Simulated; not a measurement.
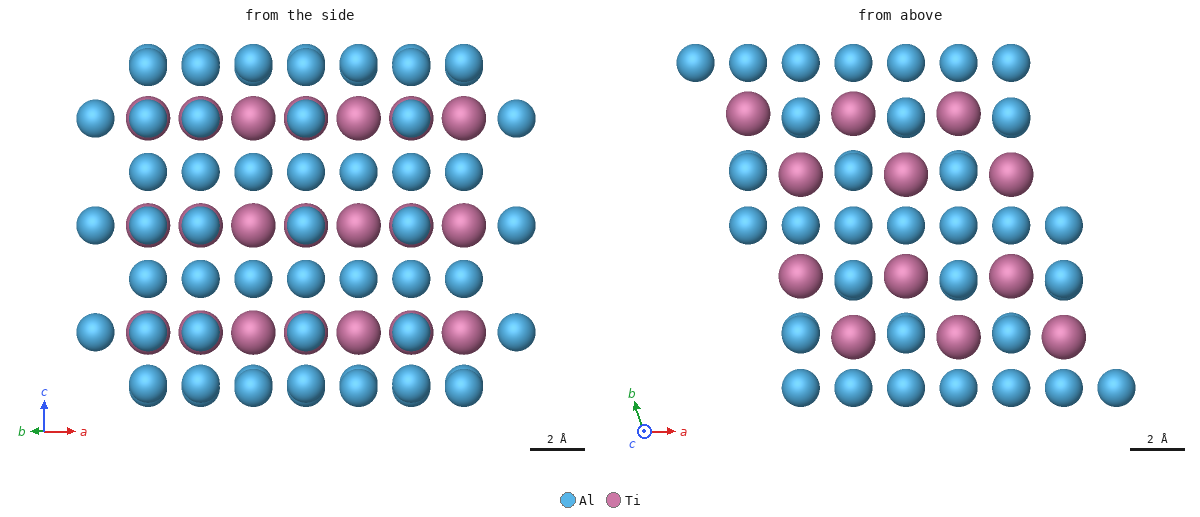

A spheres-only picture of a periodic slab, seen from the side and from above. The surface normal points up in side views; the vacuum is left out. 3×2 cells are drawn in the plane, with atoms at the edges repeated.

The cell holds 6 Ti, 15 Al. The slab was cut from bulk TiAl2 (Cmmm).

**Which atoms form the outer planes?**

The top face ends in Al, the bottom face in Al. The two faces are alike.

**Estimate the thickness.**

About 12 Å from the lowest to the highest atom.

**Give the sequence of planes from the top.**

Seven planes: Al / Ti2Al / Al / Ti2Al / Al / Ti2Al / Al.

**Along which plane was the crystal cut?**

(0 0 1).

It derives from a structure based on an entry of the Crystallography Open Database, from which, or from its relaxed cell, a slab was cut. The atoms were relaxed in a fixed cell with DFT PBE, scalar-relativistic, plane waves, PAW.

The PBE relaxation behind this (21 atoms in its input) took 8 min of wall time on 2 threads of Arm Neoverse V1, with a peak memory of 1.6 GiB. The host was shared with other jobs. The program was a development build.
